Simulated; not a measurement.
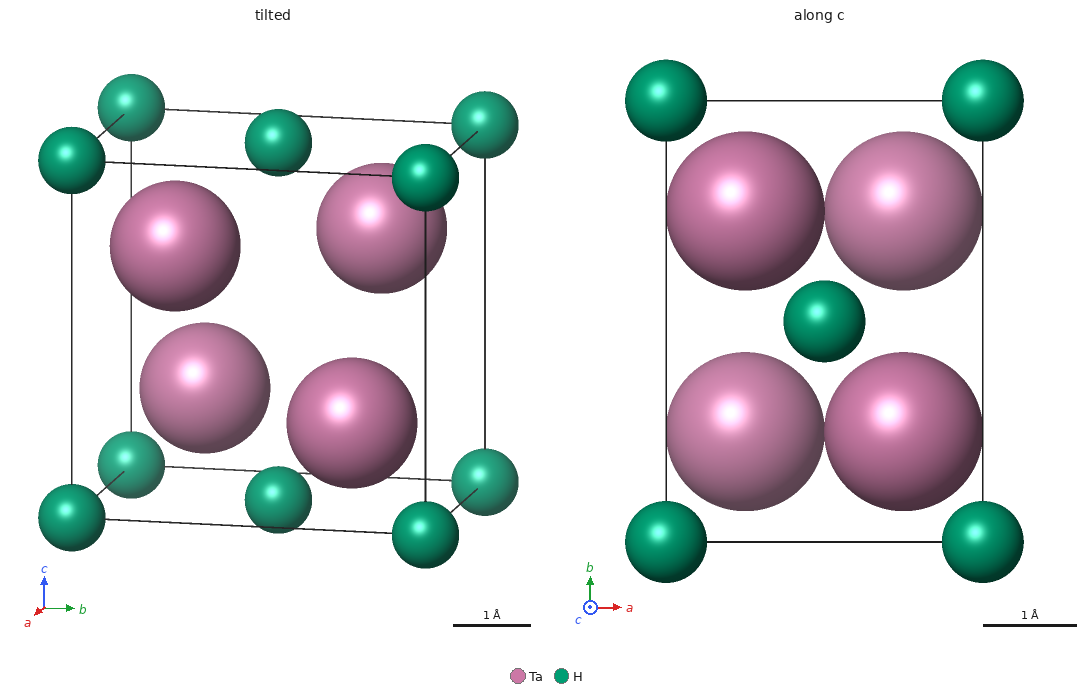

Spheres-only drawing of the structure, looking slightly off an axis and along the c axis. One conventional unit cell is framed, with atoms on its boundary repeated.

Ta2H, space group C222 (No. 21), a = 3.424 Å, b = 4.771 Å, c = 4.798 Å, α = 90.00°, β = 90.00°, γ = 90.00°. Origin of the cell: a structure listed in the Materials Project. Earlier steps of the study may have refined or changed the cell and positions. The program was used for an electronic-structure calculation on it.

This one geometry was computed with an electronic-structure code (DFT, plane waves, PAW) at four levels of theory: PBE, PBE with spin-orbit coupling, r2SCAN and LDA.

Q: Which level gives the highest pressure at this volume, and what does that say about its equilibrium volume?

A: Highest: PBE (0.0 GPa) and PBE with spin-orbit coupling (-0.1 GPa), which points to the largest equilibrium volume. Lowest, with the smallest volume: LDA (-10.7 GPa). Levels within 0.5 GPa of each other can't be told apart.

Q: How does the band gap change with the level of theory?

A: All levels give a metal.

Q: Collect the results in a table.

A:
| level | cutoff (eV) | k-mesh of the run's cell | gap (eV) | pressure (GPa) |
| --- | --- | --- | --- | --- |
| PBE | 420 | 16×16×10 | metal | 0.0 |
| PBE with spin-orbit coupling | 420 | 16×16×10 | metal | -0.1 |
| r2SCAN | 500 | 16×16×10 | metal | -2.8 |
| LDA | 420 | 16×16×10 | metal | -10.7 |

Gaps are taken on the k-mesh, the band path or extra points of each run.

Wall times with 3 atoms in the input: LDA single point, 2.4 min; PBE single point, 2.4 min; PBE single point with spin-orbit coupling, 4.1 min; r2SCAN single point, 4.8 min. They ran on one thread of Arm Neoverse V1. Launch command: `dft run input.yaml --threads 1 --pin off --max-ram 2560MiB --backend cpu --events-out ev --progress --plain --runs-dir out`. The times give a sense of scale, and aren't a controlled comparison. The hosts were shared, so the times are rough. The program was a development build.
